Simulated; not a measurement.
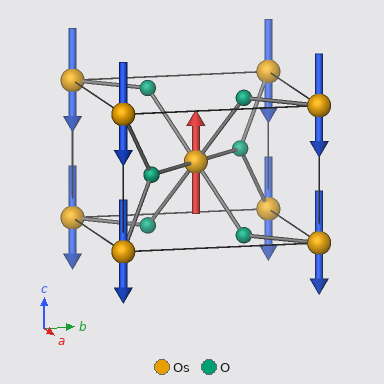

The image is a ball-and-stick drawing of a crystal, viewed slightly off an axis. The wireframe shows the simulation cell. Arrows are the site magnetic moments above 0.25 μB (those induced on non-metal atoms are left out); longer means larger, and red and blue are up and down (without spin-orbit coupling the axis itself is arbitrary).

This is the state reached for OsO2. Computational set-up: DFT PBE+U, scalar-relativistic, plane waves, PAW, a 420 eV plane-wave basis, 6×6×8 k-mesh, Gaussian smearing of 0.05 eV, U_eff = 2.00 eV on Os d, collinear spins.

Name the magnetic order and give the moments.

Answer. Antiferromagnetic (within this cell). Site moments: 1 Os +0.9 μB and 1 Os −0.9 μB. The net spin moment of the whole cell is 0.0 μB.

Its origin is a structure based on an entry of the Crystallography Open Database. It was relaxed at fixed volume with DFT PBE+U, scalar-relativistic, plane waves, PAW.

At this level of theory the run's own cell isn't at rest (stretched, at -19 GPa), so its distances can differ from those at equilibrium, the more so the softer the solid, and its magnetic state may change on relaxation.

The PBE+U fixed-volume relaxation behind this (6 atoms in its input) took 34 s of wall time on 4 threads of Arm Neoverse V2, with a peak memory of 0.66 GiB. Launch command: `dft run input.yaml --threads 4 --pin off --max-ram 7168MiB --backend cpu --events-out ev --progress --plain --runs-dir out`. The host was shared, so the time is rough. The program was a development build.
